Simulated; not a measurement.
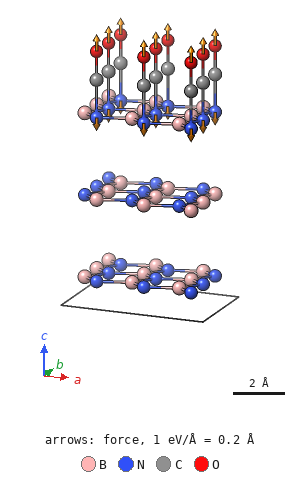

Starting geometry of a slab of composition B3CN3O (cut from the P6_3/mmc phase) with the computed forces as orange arrows. The picture is a ball-and-stick view of the 3 × 3 repeat of the cell, outlined in the plane, without the vacuum, seen slightly off an axis.

Case: CO put at a top N site. The slab is the (0 0 1) face of BN with CO on it. 2 atoms are held fixed.

Method: DFT PBE+D3(BJ), scalar-relativistic, plane waves, PAW.

Input
```yaml
crystal:
  lattice:
    - [2.5064380638, 0.0, 0.0]
    - [-1.2532190319, 2.1706390363, 0.0]
    - [0.0, 0.0, 26.7668480153]
  atoms:
    - { symbol: B, position: [0.3333333333, 0.6666666667, 0.3175570016] }
    - { symbol: "N", position: [0.6666666667, 0.3333333333, 0.3175570016] }
    - { symbol: B, position: [0.6666666667, 0.3333333333, 0.4411585556] }
    - { symbol: "N", position: [0.3333333333, 0.6666666667, 0.4411585556] }
    - { symbol: B, position: [0.3333333333, 0.6666666667, 0.5647601095] }
    - { symbol: "N", position: [0.6666666667, 0.3333333333, 0.5647601095] }
    - { symbol: C, position: [0.6666666667, 0.3333333333, 0.6215467733] }
    - { symbol: O, position: [0.6666666667, 0.3333333333, 0.6645103677] }
basis:
  ecutwfc: 420
kpoints:
  mp_grid: { grid: [12, 12, 1] }
hamiltonian:
  xc: pbe
  dispersion: d3bj
scf:
  occupations: { method: gaussian, width: 0.05 }
output:
  forces: true
  eigenvalues: true
  write_density: true
  write_potential: true
  elf: true
  volumetric_format: npy
relax:
  adjacent_minimum: "off"
  f_tol: 0.03
  max_steps: 70
  constraints: [{ sites: [0, 1] }]
efield:
  axis: 3
  dipole_correction: true
  ramp_width: 0.04
```

Run as
```bash
dft run input.yaml --threads 1 --pin off --max-ram 2560MiB --backend cpu --events-out ev --progress --plain --runs-dir out
```

**Is this structure relaxed? If not, where do the atoms go?**

It isn't relaxed: the largest force vector, on O8, is 3.52 eV/Å. The final displacements follow the starting forces only in part (cosine between the two patterns 0.53). The largest moves, 2.08 Å, are those of C7 and O8. C7 goes along the normal (+c). Largest moves by element: C 2.08 Å, O 2.07 Å, B 0.04 Å, N 0.04 Å. The cell doesn't change. Among the contacts that change: N6–C7 1.520 → 3.560 Å, B5–C7 2.099 → 3.842 Å, C7–O8 1.150 → 1.134 Å. Near contacts open: N6–C7 (1.52 → 3.56 Å). The energy falls by 4.226 eV per cell of the calculation in 15 geometry steps. The largest force component left free by the constraints goes from 3.5 to 0.0025 eV/Å.

Limits of the set-up: the periodic images lie only 2.5 Å apart, so the values are limited by the cell's size.

The PBE+D3(BJ) relaxation behind this (8 atoms in its input) took 85 s on one thread of Intel Xeon 6975P-C (Granite Rapids), with a peak memory of 0.45 GiB. The host was shared, so the time is rough. The program was a development build.
